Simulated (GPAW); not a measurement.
# HfPRu (P-62m) in GPAW: single point with TB-mBJ

Aim: the single point of HfPRu with TB-mBJ.

Program: GPAW 26.7.0. These are calculated values, not measurements. Logs are shortened: lines on timing, memory, paths and dates and some standing lists are left out, and cuts for length are marked. The log counts tension as positive stress, the text compression.

### 1 Starting point

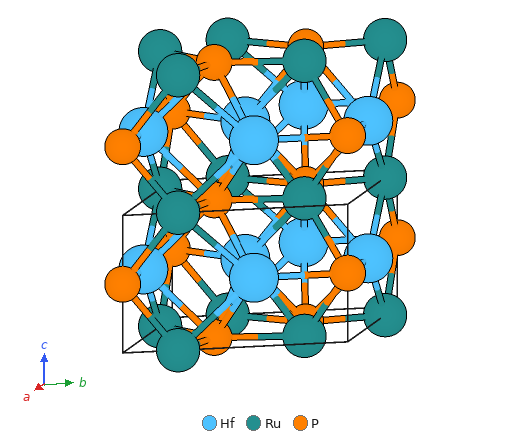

The structure, seen slightly off an axis (hafnium blue, ruthenium teal, phosphorus orange).

The cell comes from a database or a generator and needn't be the stable form of this composition.

### 2 Single point, TB-mBJ

Input file run.py:

```python
from ase import Atoms
from ase.dft.bandgap import bandgap
from ase.io import write
from gpaw import GPAW, PW

atoms = Atoms(['Hf', 'Hf', 'Hf', 'Ru', 'Ru', 'Ru', 'P', 'P', 'P'],
              cell=[[6.3982067545, 0.0, 0.0],
                    [-3.1991033773, 5.5410095881, 0.0],
                    [0.0, 0.0, 3.76748512]],
              scaled_positions=[[0.58351356, 0.0, 0.5],
                                [0.41648644, 0.41648644, 0.5],
                                [0.0, 0.58351356, 0.5],
                                [0.0, 0.2464013, 0.0],
                                [0.7535987, 0.7535987, 0.0],
                                [0.2464013, 0.0, 0.0],
                                [0.0, 0.0, 0.5],
                                [0.3333333333, 0.6666666667, 0.0],
                                [0.6666666667, 0.3333333333, 0.0]],
              pbc=True)

calc = GPAW(mode=PW(600),
            xc='TB09',
            kpts={'size': (4, 4, 6), 'gamma': True},
            occupations={'name': 'fermi-dirac', 'width': 0.05},
            nbands=84,
            convergence={'density': 1e-05, 'energy': 1e-05},
            eigensolver='cg',
            maxiter=150,
            txt='gpaw.txt')
atoms.calc = calc
energy = atoms.get_potential_energy()
calc.write('gs.gpw')
write('result.traj', atoms)
print('Fermi level:', round(calc.get_fermi_level(), 4), 'eV')
print(f'Gap: {bandgap(calc)[0]:.4f} eV, direct: {bandgap(calc, direct=True)[0]:.4f} eV')
```

Potentials or basis: GPAW PAW data sets for LDA (gpaw-data 1.2.1), pw.

Run with:

```sh
> OMP_NUM_THREADS=1 python run.py
```

gpaw.txt:

```text
___ ___ ___ _ _ _
 |   |   |_  | | | |
 | | | | | . | | | |
 |__ |  _|___|_____|  26.7.0
 |___|_|

Input parameters:
  convergence: {density: 1e-05,
                energy: 1e-05}
  eigensolver: cg
  kpts: {gamma: True,
         size: (4, 4, 6)}
  maxiter: 150
  mode: {ecut: 600.0,
         name: pw}
  nbands: 84
  occupations: {name: fermi-dirac,
                width: 0.05}
  xc: TB09

System changes: positions, numbers, cell, pbc, initial_charges, initial_magmoms

Initialize ...

species:
  Hf:
    name:    Hafnium
    Z:       72.0
    valence: 12
    core:    60
    charge:  0.0  # [|e|]
    compensation charges:
      type: gauss
      rc: 0.41  # [Å]
      lmax: 2
    cutoffs:
      filter: 2.36  # [Å]
      core: 4.02  # [Å]
    projectors
    | kind |    occ | energy [eV] | rcut [Å] |
    |------|--------|-------------|----------|
    |   5s |  2.000 |     -66.988 |    1.397 |
    |   6s |  2.000 |      -5.250 |    1.397 |
    |   5p |  6.000 |     -35.740 |    1.307 |
    |   6p |  0.000 |      -1.470 |    1.307 |
    |   5d |  2.000 |      -2.880 |    1.334 |
    |    d |        |      24.331 |    1.334 |

    Using partial waves for Hf as LCAO basis

  Ru:
    name:    Ruthenium
    Z:       44.0
    valence: 16
    core:    28
    charge:  0.0  # [|e|]
    compensation charges:
      type: gauss
      rc: 0.39  # [Å]
      lmax: 2
    cutoffs:
      filter: 2.16  # [Å]
      core: 1.30  # [Å]
    projectors
    | kind |    occ | energy [eV] | rcut [Å] |
    |------|--------|-------------|----------|
    |   4s |  2.000 |     -76.385 |    1.281 |
    |   5s |  1.000 |      -4.507 |    1.281 |
    |   4p |  6.000 |     -46.536 |    1.286 |
    |   5p |  0.000 |      -1.033 |    1.286 |
    |   4d |  7.000 |      -5.402 |    1.254 |
    |    d |        |      21.810 |    1.254 |

    Using partial waves for Ru as LCAO basis

  P:
    name:    Phosphorus
    Z:       15.0
    valence: 5
    core:    10
    charge:  0.0  # [|e|]
    compensation charges:
      type: gauss
      rc: 0.30  # [Å]
      lmax: 2
    cutoffs:
      filter: 1.69  # [Å]
      core: 1.81  # [Å]
    projectors
    | kind |    occ | energy [eV] | rcut [Å] |
    |------|--------|-------------|----------|
    |   3s |  2.000 |     -14.015 |    0.953 |
    |   3p |  3.000 |      -5.596 |    0.953 |
    |    s |        |      13.197 |    0.953 |
    |    p |        |      21.615 |    0.953 |
    |    d |        |       0.000 |    0.953 |

    Using partial waves for P as LCAO basis

Reference energy: -1626112.047753  # eV

Spin-paired calculation

Convergence criteria:
 Maximum [total energy] change in last 3 cyles: 1e-05 eV / valence electron
 Maximum integral of absolute [dens]ity change: 1e-05 electrons / valence electron
 Maximum integral of absolute [eigenst]ate change: 4e-08 eV^2 / valence electron
 Maximum number of scf [iter]ations: 150
 (Square brackets indicate name in SCF output, whereas a 'c' in
 the SCF output indicates the quantity has converged.)

Symmetries present (total): 12

  ( 1  0  0)  ( 1  0  0)  ( 1  0  0)  ( 1  0  0)  ( 0  1  0)  ( 0  1  0)
  ( 0  1  0)  ( 0  1  0)  (-1 -1  0)  (-1 -1  0)  ( 1  0  0)  ( 1  0  0)
  ( 0  0  1)  ( 0  0 -1)  ( 0  0  1)  ( 0  0 -1)  ( 0  0  1)  ( 0  0 -1)

  ( 0  1  0)  ( 0  1  0)  (-1 -1  0)  (-1 -1  0)  (-1 -1  0)  (-1 -1  0)
  (-1 -1  0)  (-1 -1  0)  ( 1  0  0)  ( 1  0  0)  ( 0  1  0)  ( 0  1  0)
  ( 0  0  1)  ( 0  0 -1)  ( 0  0  1)  ( 0  0 -1)  ( 0  0  1)  ( 0  0 -1)

96 k-points: 4 x 4 x 6 Monkhorst-Pack grid + [1/8,1/8,1/12]
16 k-points in the irreducible part of the Brillouin zone
       k-points in crystal coordinates                weights
   0:     0.00000000    0.00000000    0.00000000          1/96
   1:     0.00000000    0.00000000    0.16666667          2/96
   2:     0.00000000    0.00000000    0.33333333          2/96
   3:     0.00000000    0.00000000    0.50000000          1/96
   4:     0.25000000    0.00000000    0.00000000          6/96
   5:     0.25000000    0.00000000    0.16666667         12/96
   6:     0.25000000    0.00000000    0.33333333         12/96
   7:     0.25000000    0.00000000    0.50000000          6/96
   8:     0.50000000    0.25000000    0.00000000          6/96
   9:     0.50000000    0.25000000    0.16666667         12/96
          ...
  15:     0.50000000    0.50000000    0.50000000          3/96

Wave functions: Plane wave expansion
  Cutoff energy: 600.000 eV
  Number of coefficients (min, max): 4418, 4498
  Pulay-stress correction: 0.000000 eV/Ang^3 (de/decut=0.000000)
  Using FFTW library
  ScaLapack parameters: grid=1x1, blocksize=None
  Wavefunction extrapolation:
    Improved wavefunction reuse through dual PAW basis

Occupation numbers: Fermi-Dirac:
  width: 0.0500  # eV

Eigensolver
   CG(niter=4, rtol=3.0e-01)

Densities:
  Coarse grid: 40*40*24 grid
  Fine grid: 80*80*48 grid
  Total Charge: 0.000000

Density mixing:
  Method: separate
  Backend: msr1
  Linear mixing parameter: 0.05
  old densities: 10
  Width of damping distribution: 1.1
  Damping of long wavelength oscillations: 20

Hamiltonian:
  XC and Coulomb potentials evaluated on a 80*80*48 grid
  Using the TB09 Exchange-Correlation functional
  External potential:
    NoExternalPotential

XC parameters: TB09 with 2 nearest neighbor stencil

Number of atoms: 9
Number of atomic orbitals: 90
Number of bands in calculation: 84
Number of valence electrons: 99
Bands to converge: occupied

... initialized

Initializing position-dependent things.

Density initialized from atomic densities
Creating initial wave functions:
  84 bands from LCAO basis set

         Hf
                 Hf
            P P     RHf
                     P
           Ru   Ru

Atomic positions and initial magnetic moments

Positions:
   0 Hf     3.733440    0.000000    1.883743    ( 0.0000,  0.0000,  0.0000)
   1 Hf     1.332383    2.307755    1.883743    ( 0.0000,  0.0000,  0.0000)
   2 Hf    -1.866720    3.233254    1.883743    ( 0.0000,  0.0000,  0.0000)
   3 Ru    -0.788263    1.365312    0.000000    ( 0.0000,  0.0000,  0.0000)
   4 Ru     2.410840    4.175698    0.000000    ( 0.0000,  0.0000,  0.0000)
   5 Ru     1.576526    0.000000    0.000000    ( 0.0000,  0.0000,  0.0000)
   6 P      0.000000    0.000000    1.883743    ( 0.0000,  0.0000,  0.0000)
   7 P     -0.000000    3.694006    0.000000    ( 0.0000,  0.0000,  0.0000)
   8 P      3.199103    1.847003    0.000000    ( 0.0000,  0.0000,  0.0000)

Unit cell:
           periodic     x           y           z      points  spacing
  1. axis:    yes    6.398207    0.000000    0.000000    40     0.1385
  2. axis:    yes   -3.199103    5.541010    0.000000    40     0.1385
  3. axis:    yes    0.000000    0.000000    3.767485    24     0.1570

  Lengths:   6.398207   6.398207   3.767485
  Angles:   90.000000  90.000000 120.000000

Effective grid spacing dv^(1/3) = 0.1515

iter:   1 36624.891076
iter:   2 36644.505380   +1.96  -1.07
iter:   3 36644.624016   +0.78  -1.34
iter:   4 36644.334644   +0.03  -1.37
iter:   5 36645.969843   -0.67  -1.43
iter:   6 36647.454259   -0.53  -1.56
iter:   7 36650.369084   -0.85  -1.82
iter:   8 36652.287570   -1.22  -2.02
iter:   9 36654.609208   -1.49  -2.14
iter:  10 36655.536228   -1.41  -2.23
iter:  11 36655.516391   -2.49  -2.32
iter:  12 36657.371497   -2.06  -2.44
iter:  13 36657.367080   -2.93  -2.43
iter:  14 36657.929515   -3.27  -2.49
iter:  15 36658.631586   -2.52  -2.56
iter:  16 36658.837208   -3.16  -2.66
iter:  17 36659.287271   -2.91  -2.95
iter:  18 36659.425056   -3.52  -2.83
iter:  19 36659.135913   -3.49  -2.92
iter:  20 36659.287342   -3.80  -3.13
iter:  21 36659.226692   -3.85  -3.10
iter:  22 36659.256524   -3.97  -3.60
iter:  23 36659.226499   -5.00  -3.61
iter:  24 36659.211401   -5.46  -3.84
iter:  25 36659.224609   -5.39  -4.03
iter:  26 36659.224154   -5.30  -4.05
iter:  27 36659.220960   -5.50  -4.08
iter:  28 36659.223913   -5.53  -4.07
iter:  29 36659.219887   -5.80  -4.47
iter:  30 36659.219351   -6.27  -4.61
iter:  31 36659.219030c  -6.53  -4.63
iter:  32 36659.219466c  -6.87  -5.20c
iter:  33 36659.219318c  -7.25  -5.12c
iter:  34 36659.219418c  -7.57c -5.79c

Converged after 34 iterations.

Dipole moment: (-0.000000, 0.000000, 0.000000) |e|*Ang

Energy contributions relative to reference atoms: (reference = -1626112.047753)

Kinetic:        +28.441643
Potential:      -25.089755
External:        +0.000000
XC:            +36661.122177
Entropy (-ST):   -0.040141
Local:           -5.234576
SIC:             +0.000000
--------------------------
Free energy:   +36659.199347
Extrapolated:  +36659.219418

Showing only first 2 kpts
 Kpt  Band  Eigenvalues  Occupancy
  0    47     12.78597    1.49775
  0    48     12.82922    1.11330
  0    49     12.82939    1.11157
  0    50     13.24555    0.00061

  1    47     12.84707    0.93538
  1    48     12.95102    0.19800
  1    49     12.95112    0.19764
  1    50     13.36818    0.00005

Fermi level: 12.84060

No gap
No difference between direct/indirect transitions
Writing to gs.gpw (mode='')
```

Run time: 10 min. Hardware: 1 thread of Arm Neoverse V2, shared host; peak memory 0.63 GiB.

Results:

| Item | Value |
| --- | --- |
| Band gap on the k mesh | none (metal or under the smearing width) |

Caveat: a model potential gives levels but no total energy.
